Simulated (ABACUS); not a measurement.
**CaS: 7 runs along one coordinate**

System: CaS (Fm-3m, 2 atoms in the cell).
Method: Kohn-Sham DFT of a periodic cell, PBEsol, PseudoDojo NC SR 0.4.1 PBEsol standard, no spin polarisation (ABACUS 3.10.1).

The 7 runs differ only in the geometry, by an even scaling of the cell at fixed fractional positions. The structure derives from an entry of the Crystallography Open Database.

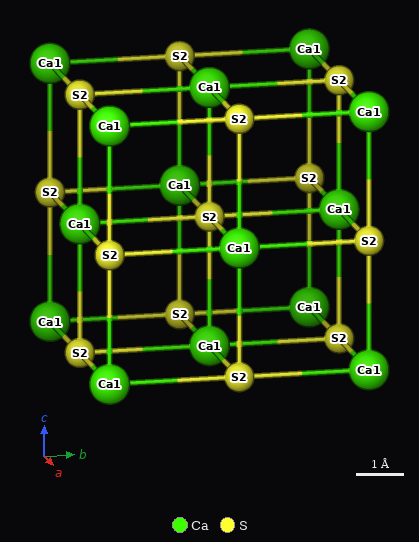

Figure 1. The structure of run 4 (ball-and-stick view of the cell 4 times as large as that of the calculation, set on its symmetry axes, seen slightly off an axis; atoms are numbered from 1 in the order of the input). An atom can appear more than once, as a periodic image.

## The input of run 4
```
INPUT_PARAMETERS
suffix              CaS
calculation         scf
basis_type          pw
pseudo_dir          ./
symmetry            1
dft_functional      pbesol
ecutwfc             68
pseudo_rcut         7
nspin               1
nbands              12
ks_solver           dav
smearing_method     fd
smearing_sigma      0.00367493
scf_thr             1e-08
scf_nmax            100
mixing_type         broyden
mixing_beta         0.7
cal_force           1
cal_stress          1
kpar                4
```

## File STRU of run 4
```
ATOMIC_SPECIES
Ca 40.0780 Ca.upf
S 32.0600 S.upf

LATTICE_CONSTANT
1.8897261246

LATTICE_VECTORS
0.0000000000 2.8430000000 2.8430000000
2.8430000000 0.0000000000 2.8430000000
2.8430000000 2.8430000000 0.0000000000

ATOMIC_POSITIONS
Direct

Ca
0.0
1
0.0000000000 0.0000000000 0.0000000000 1 1 1

S
0.0
1
0.5000000000 0.5000000000 0.5000000000 1 1 1
```

## File KPT of run 4
```
K_POINTS
0
Gamma
8 8 8 0 0 0
```

Command:
```bash
OMP_NUM_THREADS=1 mpirun -np 4 abacus > log
```

Run 3 differs from it as follows:
```diff
-0.0000000000 2.8430000000 2.8430000000
-2.8430000000 0.0000000000 2.8430000000
-2.8430000000 2.8430000000 0.0000000000
+0.0000000000 2.8239188882 2.8239188882
+2.8239188882 0.0000000000 2.8239188882
+2.8239188882 2.8239188882 0.0000000000
```

## Results, with one run withheld

```csv
run,volume per atom (Å³),"free energy per atom, from the lowest run given (meV)",pressure (GPa),gap on the mesh (eV)
1,21.600,4.16,2.16,2.07
2,22.060,0.00,0.73,2.13
3,22.519,?,?,?
4,22.979,2.90,−1.69,2.23
5,23.439,9.22,−2.73,2.28
6,23.898,18.36,−3.66,2.32
7,24.358,30.05,−4.50,2.36
```

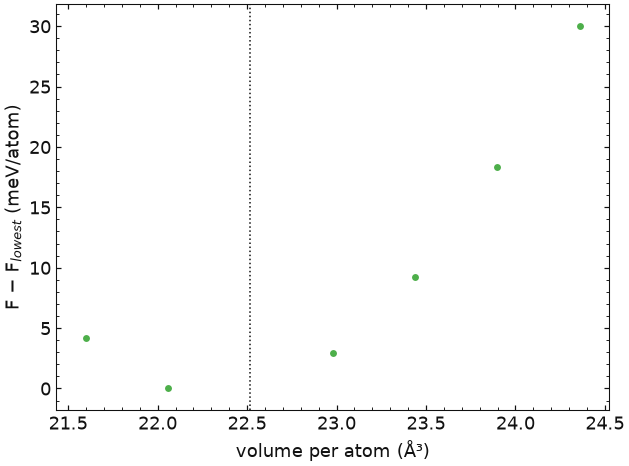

Figure 2. Free energy per atom of the runs given; the dotted line marks run 3.

Estimate the energy of run 3 from the others.

A cubic polynomial in V^(−2/3) (the Birch–Murnaghan form), fitted to the 6 runs given, misses them by under 0.01 meV per atom. With x = V^(−2/3) − 0.12357 Å⁻², it reads F = 3.3538 − 3098.3 x + 6.0437e+05 x² + 2.5742e+05 x³ (meV per atom). At run 3 it gives −0.29 meV per atom, and the run itself gives −0.29. The slope of the fit gives a pressure −dF/dV of −0.52 GPa there, and the run prints −0.54 GPa. The fit has its minimum at 22.324 Å³ per atom, where V d²F/dV² gives 61.5 GPa: the bulk modulus at this level, since symmetry fixes the shape and the positions. The gap on the mesh goes, without turning, from 2.07 eV in run 1 to 2.36 eV in run 7; run 3 has 2.18 eV. These are gaps of this functional on this mesh, which can miss the band edges; they aren't the measured gap.

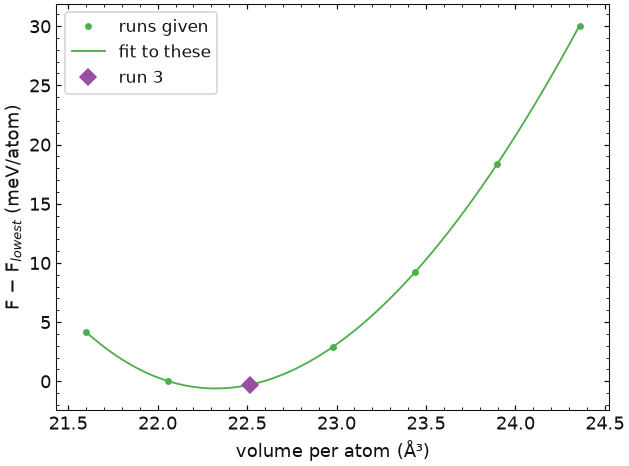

Figure 3. The fit and the withheld run.

## Some lines of the output (run 3)
```
[...]
                             Volume (A^3) = 45.0387
 E_Fermi        0.5193234787         7.0657584149
 E_Fermi        0.5402704590         7.3507567037
 E_Fermi        0.5328671112         7.2500289888
 E_Fermi        0.5478411599         7.4537613739
 E_Fermi        0.5472841145         7.4461823827
 E_Fermi        0.5469592629         7.4417625495
 E_Fermi        0.5464256843         7.4345028395
 E_KS(sigma->0) -99.6445297839       -1355.7333795911
 E_Fermi        0.5464765209         7.4351945070
 final etot is -1355.7333796 eV
 EFERMI = 7.435194507 eV
 TOTAL-PRESSURE: -5.447639 KBAR
 !FINAL_ETOT_IS -1355.7333795911663401 eV
```

Time and hardware: 7 timed runs behind this (PBEsol equation of state; inputs of 2 atoms) took 5.3 to 7.2 s of wall time each (median 5.8 s), on 4 MPI ranks of Intel Xeon Platinum 8488C (Sapphire Rapids). The hosts were shared with other jobs.
